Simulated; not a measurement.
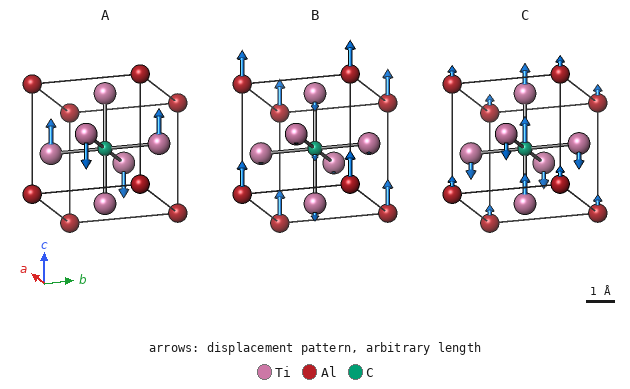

Modes of a crystal of Ti₃AlC, space group Pm-3m (No. 221), at the zone centre (one member of each degenerate set). The blue arrows are the displacements of the atoms (eigenvector over the root of the mass), of arbitrary overall length and sign. A ball-and-stick model of the cell of the calculation, seen from a free direction. Only the shorter bonds are drawn.

Computed with DFT PBE, scalar-relativistic, plane waves, PAW.

The frequencies depend somewhat on the k-mesh and the smearing.

> Which are infrared-active and which Raman-active?

A is T₂u, silent by symmetry (neither infrared- nor Raman-active) (254 cm⁻¹). B is T₁u, infrared-active by symmetry (253 cm⁻¹). C is T₁u, infrared-active by symmetry (226 cm⁻¹). The crystal has a centre of inversion, so no mode is both. In a metal the free carriers screen the infrared response.

Run time: the PBE phonon run behind this needed 19 min on one thread of Arm Neoverse V2, with a peak memory of 1.4 GiB. The host was shared with other jobs. The program was a development build.
